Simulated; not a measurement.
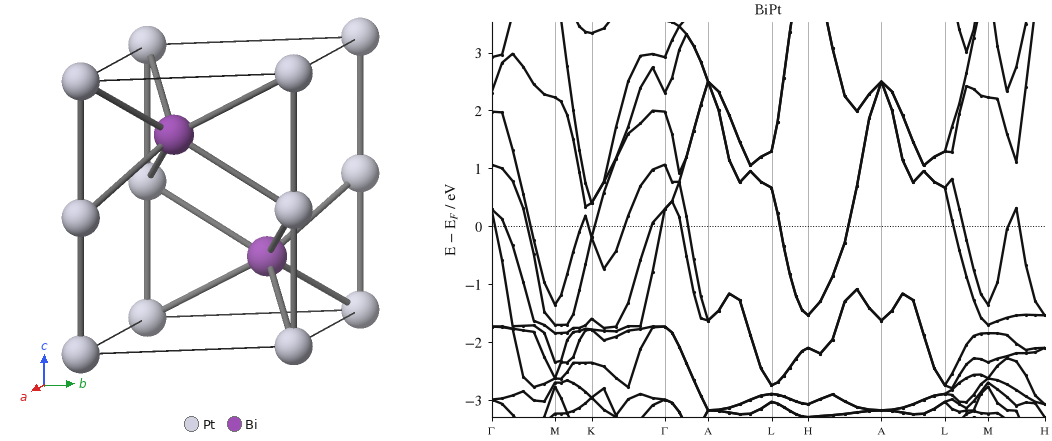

Write a caption that states what the plot shows.

Band structure of BiPt, space group P6_3/mmc, 4 atoms in the cell, beside the structure. Method: DFT with PBE, PAW plane waves, no spin polarisation, 9×9×6 k mesh, 420 eV cutoff, Fermi-Dirac smearing of 0.035 eV. Energies are counted from the Fermi level. The path runs straight from each named point to the next. The path has few k points, so lines between them are rough.

A metal: bands cross the Fermi level along this path. At L the nearest levels lie 2.75 eV below and 0.67 eV above the Fermi level.

The cell is at 8 GPa in this functional. Spin-orbit coupling is left out, which matters for Bi and Pt.

Timing: the run behind this (4 atoms in its input) took 34 s on one thread (processor not recorded). The program was a development build.
